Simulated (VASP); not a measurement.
KTaO₃ (5 atoms in the cell), run with VASP.

INCAR
```
SIGMA = 0.020000
EDIFF = 1.00e-07
GGA = PE
PREC = Accurate
IBRION = -1
ISIF = 2
ISMEAR = -1
NBANDS = 27
NSW = 0
LASPH = .TRUE.
LCHARG = .FALSE.
LWAVE = .FALSE.
LREAL = .FALSE.
NELM = 65
ENCUTT = 520
```

KPOINTS
```
KPOINTS created by Atomic Simulation Environment
0
Gamma
6 6 6
0 0 0
```

POSCAR
```
K  Ta O
 1.0000000000000000
     3.9514266883000002    0.0000000000000000    0.0000000000000000
     0.0000000000000000    3.9514266883000002    0.0000000000000000
     0.0000000000000000    0.0000000000000000    3.9514266883000002
 K   Ta  O
   1   1   3
Cartesian
  1.9757133441500001  1.9757133441500001  1.9757133441500001
  0.0000000000000000  0.0000000000000000  0.0000000000000000
  1.9757133441500001  0.0000000000000000  0.0000000000000000
  0.0000000000000000  1.9757133441500001  0.0000000000000000
  0.0000000000000000  0.0000000000000000  1.9757133441500001
```

Q: How does the iteration go?

A: The run converged; it took 15 steps. The energy change falls unevenly and jumps up by a factor of two or more twice on the way down, most sharply at step 6 (by about 3 orders of magnitude). The jump at step 6 comes where the charge density, held fixed for the first 5 steps, starts to be updated. The input holds a fault (misspelt tag). The SCF closed all the same, which doesn't make the results meaningful for the real system.

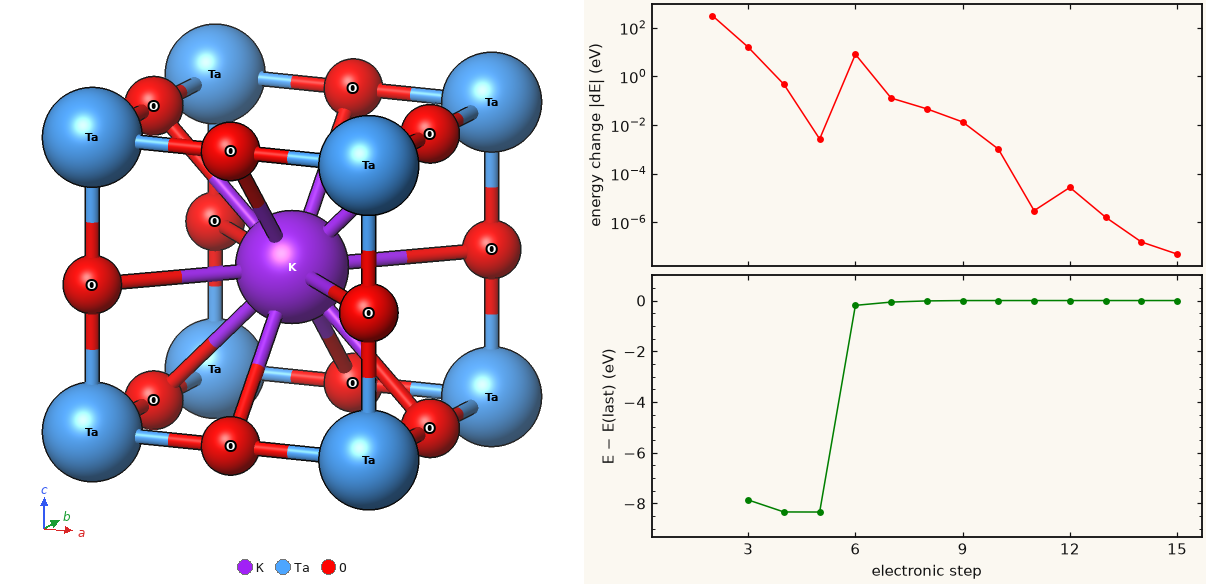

Beside the plot: the structure in its conventional cell.

Electronic steps of a calculation: energy change |dE|, free energy less its last value. The first two energies lie far off the scale and aren't drawn.

The VASP run behind this (5 atoms in its input) took 22 s of wall time on one MPI rank of Intel Xeon Platinum 8488C. Launch command: `mpirun -np 1 vasp_std`. The host was shared with other jobs.
